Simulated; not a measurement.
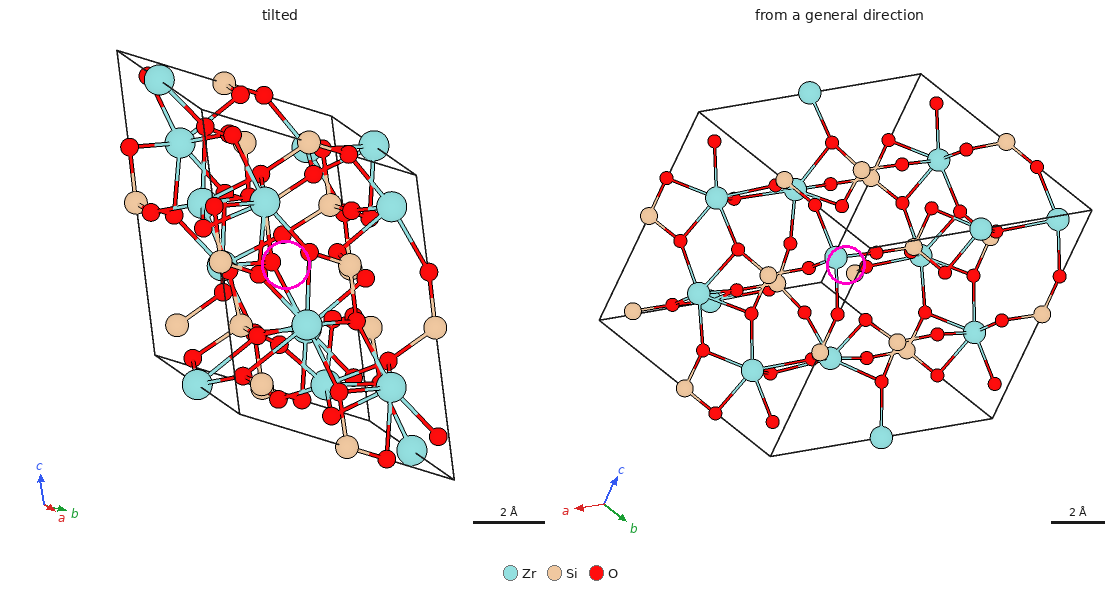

Crystal structure, ball-and-stick style, seen slightly off an axis and from a general direction. The wireframe shows the supercell. The host is ZrSiO₄, in a cell of 48 sites, and the cell carries a charge of -2. A ring marks the defect's site.

> Name the defect and give its surroundings.

A zirconium vacancy. Around the empty site lie eight O at about 2.2 to 2.5 Å.

Results below were computed with DFT PBE, scalar-relativistic, plane waves, PAW; the settings were 420 eV cutoff, k-points on a 2×2×2 grid, Gaussian smearing of 0.01 eV, collinear spins.

> Does the defect carry a magnetic moment?

Yes, a net moment of 2.0 μB per cell in this solution.

The atoms were relaxed in the host's cell with the program, DFT PBE, scalar-relativistic, plane waves, PAW.

The PBE relaxation behind this (47 atoms in its input) needed 3.9 min (wall time) on 4 threads of Arm Neoverse V2, with a peak memory of 2.5 GiB. The machine was shared, so the time is rough. The program was a development build.
